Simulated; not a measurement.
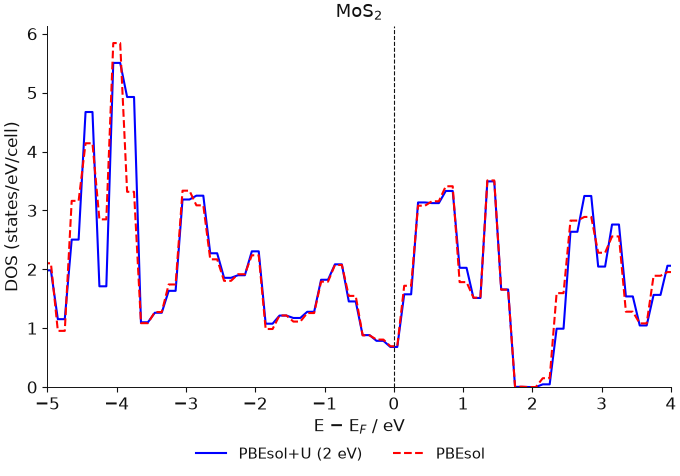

Total densities of states of CdI2-type MoS₂, space group P-3m1, 3 atoms in the cell (a = 3.227 Å, c = 6.312 Å (hexagonal axes)), by two methods on the same cell. Each is counted from its own Fermi level.

> How do the methods compare?

PBEsol+U (2 eV) gives a metal with about 1.1 states per eV and cell at the Fermi level and PBEsol gives a metal with about 1.1 states per eV and cell at the Fermi level.

Settings. PBEsol+U (2 eV): Mo d U = 2 eV, all-electron LAPW, no spin polarisation, no spin-orbit coupling, 9×9×4 k mesh in the self-consistent step, Fermi-Dirac smearing of 0.05 eV. PBEsol: all-electron LAPW, no spin polarisation, no spin-orbit coupling, 9×9×4 k mesh in the self-consistent step, Fermi-Dirac smearing of 0.05 eV.

Spin-orbit coupling is left out, which matters for Mo. The k mesh is thin for a metal, so its Fermi level is uncertain. The usual form of MoS2 is the layered 2H or 3R polytype. U is the effective U less J, on atomic orbitals that reach past the spheres. U without spin polarisation on a metal has little footing.

Of two timed runs behind this (inputs of 3 atoms), the shorter needed 8.3 s of wall time and the longer 11 s, on 2 threads of Arm Neoverse V1. Launch command: `dft run input.yaml --threads 2 --pin off --max-ram 8192MiB --backend cpu --events-out ev --progress --plain --runs-dir out`. The hosts were shared, so the times are rough. The program was a development build.
